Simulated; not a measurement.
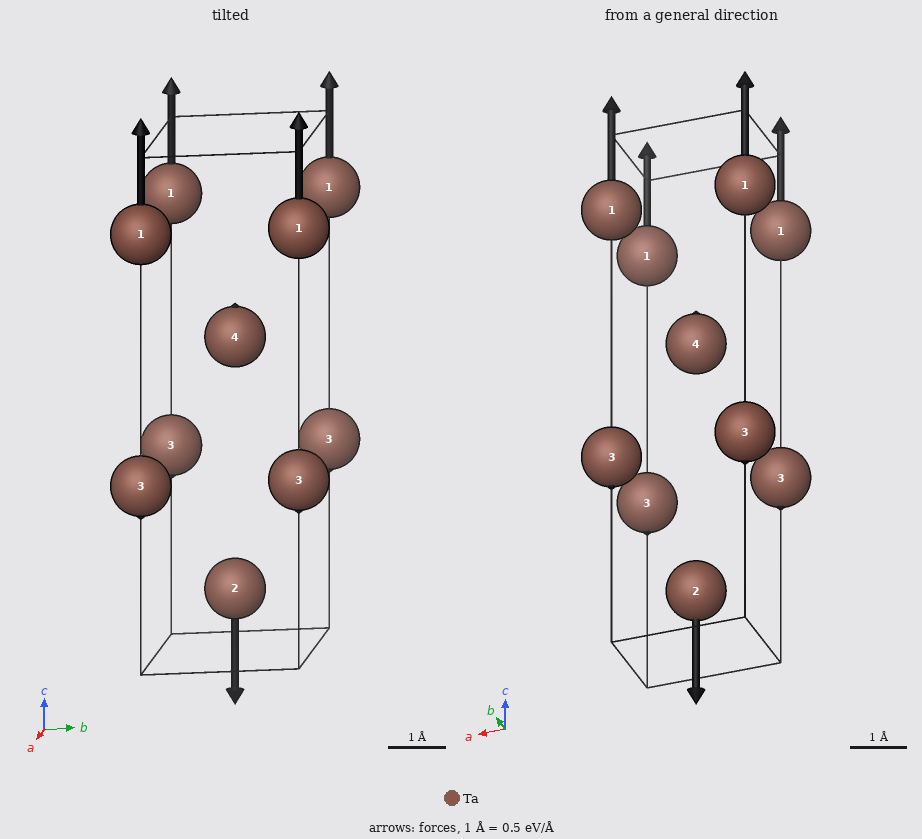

Spheres-only representation of a periodic structure, projected slightly off an axis and from a general direction. Thin lines show the simulation cell, with boundary atoms drawn in all their periodic places. The arrows are the computed forces on the atoms.

System: Ta. Electronic-structure method: unnamed code, DFT PBEsol, scalar-relativistic, plane waves, PAW. Parameters: an energy cutoff of 420 eV, a 22×22×7 k-point grid, Gaussian smearing of 0.15 eV, no spin polarisation.

Question: Is the structure at rest?

Answer: No. The atoms still feel forces of up to about 0.82 eV/Å, far above a usual threshold of 0.01 to 0.03 eV/Å.

Question: Which atom is pushed hardest?

Answer: Ta1 and Ta2, about 0.82 eV/Å.

The cell started as a structure as deposited in the Crystallography Open Database. The crystal was then opened or pressed together across a cut. The program was used for an electronic-structure calculation on it.

Cost: the PBEsol single point behind this (4 atoms in its input) needed 23 s on 2 threads of Arm Neoverse V2, with a peak memory of 0.98 GiB. The host was shared, and the program was a development build.
